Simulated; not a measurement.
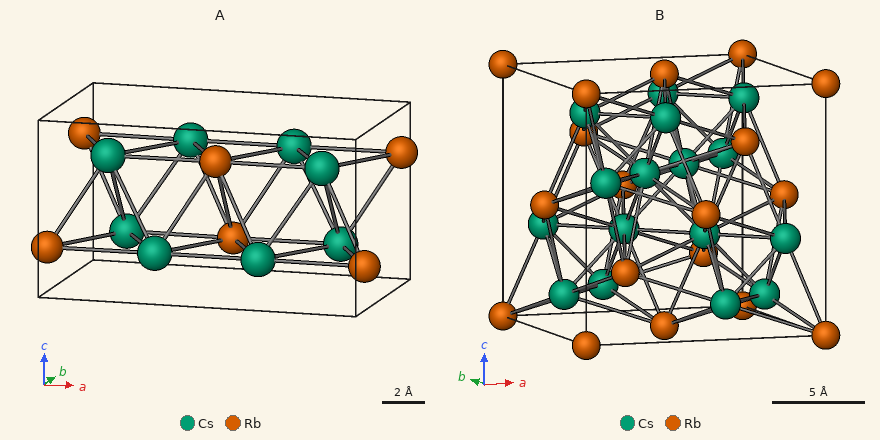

Two structures of Cs2Rb, each relaxed to rest (conventional cells in solid outline, small ones repeated, not to one scale). Method: DFT PBE, scalar-relativistic, plane waves, PAW, without spin polarisation.

**Give the type and space group of each.**

A: 12 atoms a cell on a base-centred orthorhombic lattice, Cmcm. B: cubic Laves phase (C15, MgCu₂ type), Fd-3m.

**Which is the more stable form at this level of theory?**

A is lower, by 50 meV/atom at this level of theory (energies at zero smearing). Volumes: A 108.0, B 112.5 Å³/atom.

One or both may be structure types tried for this composition rather than known phases.

Time and hardware: of two timed runs behind this (PBE cell relaxation), the shorter needed 74 s of wall time and the longer 4.2 min, on one thread of Arm Neoverse V1. Shared hosts; development build.
